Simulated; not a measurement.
Cell and atoms:

```xyz
12
Lattice="5.1150 0.0000 0.0000 0.0000 5.1150 0.0000 0.0000 0.0000 5.1150" Properties=species:S:1:pos:R:3 pbc="T T T"
O     3.8363    1.2338    1.2788
Hf    0.0000    0.0000    0.0000
O     1.2788    3.7913    1.2788
Hf    2.5575    2.5575    0.0000
O     1.2788    1.2338    3.8363
Hf    2.5575    0.0000    2.5575
O     1.2788    1.2338    1.2788
O     3.8363    3.7913    3.8363
O     3.8363    3.7913    1.2788
O     3.8363    1.2338    3.8363
Hf    0.0000    2.5575    2.5575
O     1.2788    3.7913    3.8363
```

Say what kind of structure these coordinates give.

This is HfO$_{2}$. Strictly the space group is I4mm (No. 107, within 0.01 Å). It is a distorted form of a face-centred cubic structure, space group Fm-3m (No. 225) within 0.25 Å: fluorite (CaF₂ type). Cell content 4 Hf, 8 O; Z = 4. The neighbours of O are four Hf in a tetrahedral arrangement at 2.19 to 2.24 Å. The coordination shell of Hf holds eight O in a cubic arrangement at 2.19 to 2.24 Å. Not all metal-metal contacts are counted. The bonds build a three-dimensional framework.

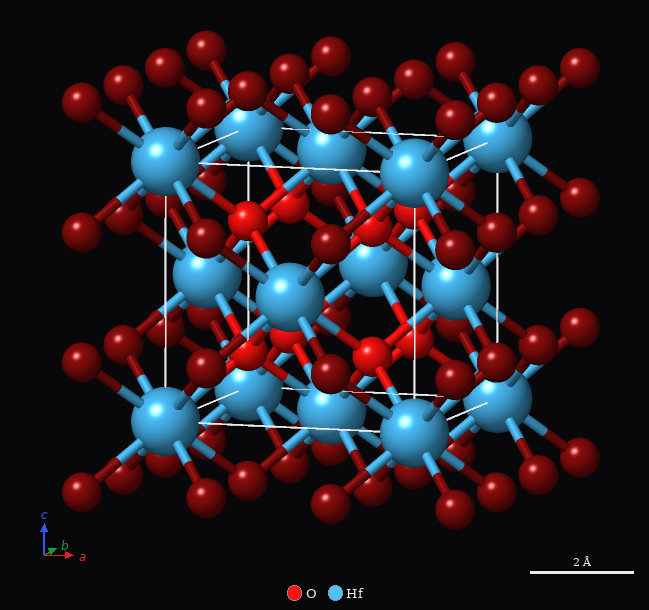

Ball-and-stick drawing of the structure, looking slightly off an axis. The drawn cell (a repeat of the simulation cell) is drawn as a box. Bonded atoms from the next cells complete the picture, in fainter colours.

The structure was taken from a structure as deposited in the Crystallography Open Database. The cell was then strained or its atoms displaced on purpose. The program was used for an electronic-structure calculation on it.

At this level of theory the cell isn't at rest (stretched, at -10 GPa), so its distances can differ from those at equilibrium, the more so the softer the solid.

Cost: the PBEsol single point behind this (3 atoms in its input) took 10 s (wall time) on one thread (processor not recorded). The command was `dft run input.yaml --threads 1 --pin off --max-ram 1331MiB --backend cpu --events-out ev --progress --plain --runs-dir out`. The program was a development build.
